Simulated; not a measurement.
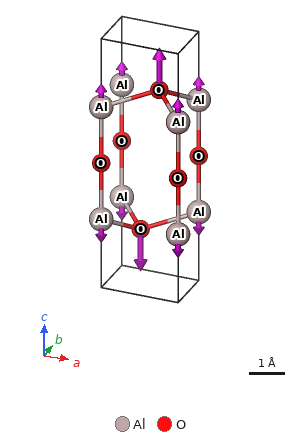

One vibrational mode of solid Al$_{2}$O$_{3}$ at the zone centre. The purple arrows are the displacements of the atoms (eigenvector over the root of the mass), of arbitrary overall length and sign. Style: ball-and-stick. Shown: the cell of the calculation, slightly off an axis.

These are results of DFT LDA, scalar-relativistic, plane waves, PAW, not measurements. Set-up: plane-wave cutoff 420 eV; k-point mesh 12 × 12 × 4; occupations gaussian; smearing width 0.05 eV; no spin polarisation.

Frequencies are those without the non-analytic (LO–TO) term.

### Give the symmetry, activity and frequency of this mode.

This is the A₁g mode at 11.5 THz, optical level 3 of 8, counted from below, Raman-active by symmetry. The O (1b) atoms stay at rest; all motion is along c; atoms of one kind move against one another, with no net shift of any sublattice; the kinetic energy is shared as O 78 %, Al 22 %.

Limits of the set-up: layers or molecules are held without a dispersion correction, so any spacing between them is unreliable.

Cost: the LDA phonon run behind this took 31 s of wall time on 2 threads of virtual AMD Turin (Zen 5), with a peak memory of 0.51 GiB. Launch command: `dft run input.yaml --threads 2 --pin off --max-ram 5120MiB --backend cpu --events-out ev --progress --plain --runs-dir out`. The host was shared with other jobs. The program was a development build.
